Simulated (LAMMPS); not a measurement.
Geometry relaxation, with input and output: Si

System: Si (Fd-3m, 2 atoms in the cell).
Method: classical potential Si.edip (style edip) (LAMMPS 22 Jul 2025 update 4).

The structure derives from an entry of the Crystallography Open Database. The geometry comes from this level: r2SCAN.

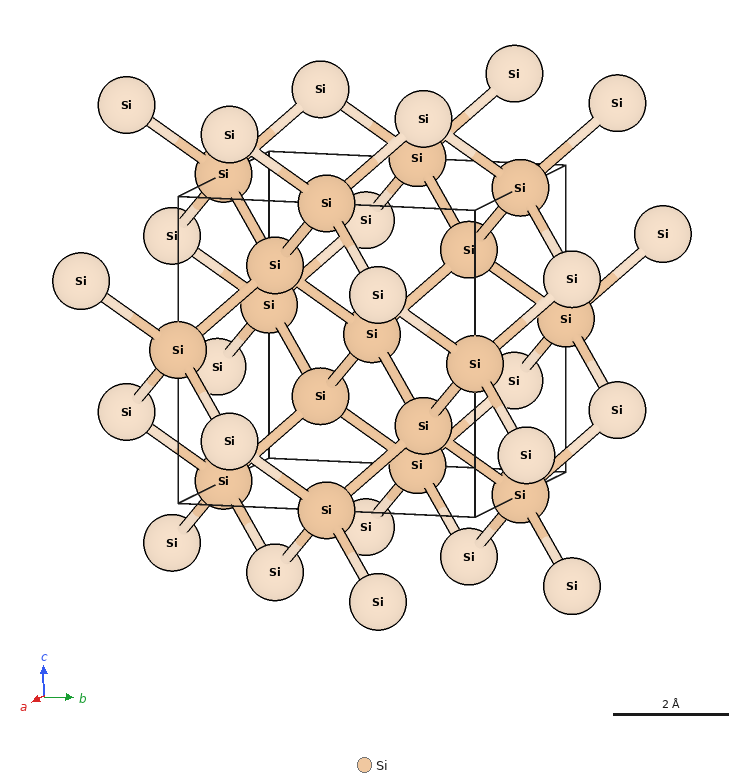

Fig. 1: The starting structure (ball-and-stick view of the cell 4 times as large as that of the calculation, set on its symmetry axes, seen slightly off an axis; neighbours outside the cell are drawn fainter).

## Input file
```
units metal
boundary p p p
atom_style atomic
read_data data.lmp
pair_style edip
pair_coeff * * Si.edip Si
thermo_style custom step pe press pxx pyy pzz pyz pxz pxy vol fmax
thermo_modify format float %.8f
dump 1 all custom 10 dump.lmp id type x y z fx fy fz
dump_modify 1 sort id format float %.8f
thermo 10
fix 1 all box/relax tri 0.0 vmax 0.001
min_style cg
minimize 0.0 1.0e-6 400 4000
minimize 0.0 1.0e-6 400 4000
unfix 1
undump 1
write_dump all custom end.lmp id type x y z modify sort id format float %.8f
run 0
```

## File data.lmp
```
crystal

2 atoms
1 atom types

0.0 3.84966053 xlo xhi
0.0 3.33390381 ylo yhi
0.0 3.14323466 zlo zhi
1.92483026 1.92483026 1.11130127 xy xz yz

Masses

1 28.0850

Atoms

1 1 5.77449079 3.33390381 2.35742599
2 1 3.84966053 2.22260254 1.57161733
```

Machine: 1 thread of Intel Xeon @ 2.50GHz (Skylake/Cascade Lake), 189 GiB of memory available, shared host.

Run as:
```bash
lmp -in in.lmp -log none -nocite
```

## Output
```
using 1 OpenMP thread(s) per MPI task
Reading data file ...
  triclinic box = (0 0 0) to (3.8496605 3.3339038 3.1432347) with tilt (1.9248303 1.9248303 1.1113013)
WARNING: Triclinic box skew is large. LAMMPS will run inefficiently. (src/src/domain.cpp:221)
  1 by 1 by 1 MPI processor grid
  reading atoms ...
  2 atoms
  read_data CPU = 0.001 seconds
Neighbor list info ...
  max neighbors/atom: 2000, page size: 100000
  master list distance cutoff = 5.121382
  ghost atom cutoff = 5.121382
  binsize = 2.560691, bins = 4 2 2
  1 neighbor lists, perpetual/occasional/extra = 1 0 0
  (1) pair edip, perpetual
      attributes: full, newton on
      pair build: full/bin/atomonly
      stencil: full/bin/3d
      bin: standard
Setting up cg style minimization ...
  Unit style    : metal
  Current step  : 0
WARNING: Energy due to 6 extra global DOFs will be included in minimizer energies
 (src/src/min.cpp:222)
Per MPI rank memory allocation (min/avg/max) = 4.209 | 4.209 | 4.209 Mbytes
   Step         PotEng         Press           Pxx            Pyy            Pzz            Pyz            Pxz            Pxy           Volume          Fmax
         0  -9.29918250 -7611.57101301 -7611.57030150 -7611.56755803 -7611.57517950 -0.00041834 0.00201761 0.00285334 40.34152435 0.00000011
        10  -9.29990760 -4.66377791 -9.36331442 0.05458020 -4.68259950 -7.16145986 -6.01983506 -6.14648003 40.03694603 0.00006568
        18  -9.29990760 -0.00080912 0.00444672 -0.00607033 -0.00080374 0.00803061 0.00292035 0.00280851 40.03676022 0.00000009
Loop time of 0.000505465 on 1 procs for 18 steps with 2 atoms

56.2% CPU use with 1 MPI tasks x 1 OpenMP threads

Minimization stats:
  Stopping criterion = force tolerance
  Energy initial, next-to-last, final =
     -9.29918250310142  -9.29990760347385  -9.29990760347515
  Force two-norm initial, final = 0.33195321 3.5440469e-07
  Force max component initial, final = 0.19165338 2.1338848e-07
  Final line search alpha, max atom move = 1 2.1338848e-07
  Iterations, force evaluations = 18 34

MPI task timing breakdown:
Section |  min time  |  avg time  |  max time  |%varavg| %total
---------------------------------------------------------------
Pair    | 0.00014457 | 0.00014457 | 0.00014457 |   0.0 | 28.60
Neigh   | 0          | 0          | 0          |   0.0 |  0.00
Comm    | 5.6884e-05 | 5.6884e-05 | 5.6884e-05 |   0.0 | 11.25
Output  | 3.2566e-05 | 3.2566e-05 | 3.2566e-05 |   0.0 |  6.44
Modify  | 0          | 0          | 0          |   0.0 |  0.00
Other   |            | 0.0002714  |            |       | 53.70

Nlocal:              2 ave           2 max           2 min
Histogram: 1 0 0 0 0 0 0 0 0 0
Nghost:            187 ave         187 max         187 min
Histogram: 1 0 0 0 0 0 0 0 0 0
Neighs:              0 ave           0 max           0 min
Histogram: 1 0 0 0 0 0 0 0 0 0
FullNghs:           56 ave          56 max          56 min
Histogram: 1 0 0 0 0 0 0 0 0 0

Total # of neighbors = 56
Ave neighs/atom = 28
Neighbor list builds = 0
Dangerous builds = 0
Setting up cg style minimization ...
  Unit style    : metal
  Current step  : 18
WARNING: Energy due to 6 extra global DOFs will be included in minimizer energies
 (src/src/min.cpp:222)
Per MPI rank memory allocation (min/avg/max) = 5.459 | 5.459 | 5.459 Mbytes
   Step         PotEng         Press           Pxx            Pyy            Pzz            Pyz            Pxz            Pxy           Volume          Fmax
        18  -9.29990760 -0.00080912 0.00444672 -0.00607033 -0.00080374 0.00803061 0.00292035 0.00280851 40.03676022 0.00000009
        19  -9.29990760 0.00039456 -0.00219317 0.00297519 0.00040166 0.00149388 0.00346131 0.00372654 40.03676017 0.00000009
Loop time of 6.0496e-05 on 1 procs for 1 steps with 2 atoms

56.2% CPU use with 1 MPI tasks x 1 OpenMP threads

Minimization stats:
  Stopping criterion = force tolerance
  Energy initial, next-to-last, final =
     -9.29990760347515  -9.29990760347515  -9.29990760347435
  Force two-norm initial, final = 3.5372029e-07 2.2404389e-07
  Force max component initial, final = 2.1284977e-07 1.0752868e-07
  Final line search alpha, max atom move = 1 1.0752868e-07
  Iterations, force evaluations = 1 2

MPI task timing breakdown:
Section |  min time  |  avg time  |  max time  |%varavg| %total
---------------------------------------------------------------
Pair    | 1.1496e-05 | 1.1496e-05 | 1.1496e-05 |   0.0 | 19.00
Neigh   | 0          | 0          | 0          |   0.0 |  0.00
Comm    | 4.509e-06  | 4.509e-06  | 4.509e-06  |   0.0 |  7.45
Output  | 0          | 0          | 0          |   0.0 |  0.00
Modify  | 0          | 0          | 0          |   0.0 |  0.00
Other   |            | 4.449e-05  |            |       | 73.54

Nlocal:              2 ave           2 max           2 min
Histogram: 1 0 0 0 0 0 0 0 0 0
Nghost:            187 ave         187 max         187 min
Histogram: 1 0 0 0 0 0 0 0 0 0
Neighs:              0 ave           0 max           0 min
Histogram: 1 0 0 0 0 0 0 0 0 0
FullNghs:           56 ave          56 max          56 min
Histogram: 1 0 0 0 0 0 0 0 0 0

Total # of neighbors = 56
Ave neighs/atom = 28
Neighbor list builds = 0
Dangerous builds = 0
WARNING: No fixes with time integration, atoms won't move
Setting up Verlet run ...
  Unit style    : metal
  Current step  : 19
  Time step     : 0.001
Per MPI rank memory allocation (min/avg/max) = 3.084 | 3.084 | 3.084 Mbytes
   Step         PotEng         Press           Pxx            Pyy            Pzz            Pyz            Pxz            Pxy           Volume          Fmax
        19  -9.29990760 0.00039456 -0.00219317 0.00297519 0.00040166 0.00149388 0.00346131 0.00372655 40.03676017 0.00000009
Loop time of 1.141e-06 on 1 procs for 0 steps with 2 atoms

0.0% CPU use with 1 MPI tasks x 1 OpenMP threads

MPI task timing breakdown:
Section |  min time  |  avg time  |  max time  |%varavg| %total
---------------------------------------------------------------
Pair    | 0          | 0          | 0          |   0.0 |  0.00
Neigh   | 0          | 0          | 0          |   0.0 |  0.00
Comm    | 0          | 0          | 0          |   0.0 |  0.00
Output  | 0          | 0          | 0          |   0.0 |  0.00
Modify  | 0          | 0          | 0          |   0.0 |  0.00
Other   |            | 1.141e-06  |            |       |100.00

Nlocal:              2 ave           2 max           2 min
Histogram: 1 0 0 0 0 0 0 0 0 0
Nghost:            187 ave         187 max         187 min
Histogram: 1 0 0 0 0 0 0 0 0 0
Neighs:              0 ave           0 max           0 min
Histogram: 1 0 0 0 0 0 0 0 0 0
FullNghs:           56 ave          56 max          56 min
Histogram: 1 0 0 0 0 0 0 0 0 0

Total # of neighbors = 56
Ave neighs/atom = 28
Neighbor list builds = 0
Dangerous builds = 0
```

## Trajectory as extended XYZ (Å, eV, eV/Å), 4 frames, from step=0 to step=19
```
2
Lattice="3.8497 0.0000 0.0000 1.9248 3.3339 0.0000 1.9248 1.1113 3.1432" Properties=species:S:1:pos:R:3:forces:R:3 step=0 energy=-9.29918 pressure_GPa=-0.76
Si    5.7745    3.3339    2.3574    0.0000   0.0000   0.0000
Si    3.8497    2.2226    1.5716    0.0000   0.0000   0.0000
2
Lattice="3.8400 0.0000 0.0000 1.9200 3.3255 0.0000 1.9200 1.1085 3.1353" Properties=species:S:1:pos:R:3:forces:R:3 step=10 energy=-9.29991 pressure_GPa=-0.00
Si    5.7648    3.3297    2.3554   -0.0001   0.0000   0.0000
Si    3.8448    2.2212    1.5716    0.0001   0.0000   0.0000
2
Lattice="3.8399 0.0000 0.0000 1.9200 3.3255 0.0000 1.9200 1.1085 3.1353" Properties=species:S:1:pos:R:3:forces:R:3 step=18 energy=-9.29991 pressure_GPa=-0.00
Si    5.7648    3.3297    2.3554    0.0000   0.0000   0.0000
Si    3.8448    2.2212    1.5716    0.0000   0.0000   0.0000
2
Lattice="3.8399 0.0000 0.0000 1.9200 3.3255 0.0000 1.9200 1.1085 3.1353" Properties=species:S:1:pos:R:3:forces:R:3 step=19 energy=-9.29991 pressure_GPa=0.00
Si    5.7648    3.3297    2.3554    0.0000   0.0000   0.0000
Si    3.8448    2.2212    1.5716    0.0000   0.0000   0.0000
```

## Key numbers

```tsv
quantity	value
outcome	converged
space group (tolerance 0.01 Å)	Fd-3m (227)
potential energy	−9.2999 eV
pressure	0.00 GPa
final volume	40.04 Å³
final cell	a = 3.840 Å, b = 3.840 Å, c = 3.840 Å, α = 60.00°, β = 60.00°, γ = 60.00°
wall time	0.59 s
peak memory	0.043 GiB
```
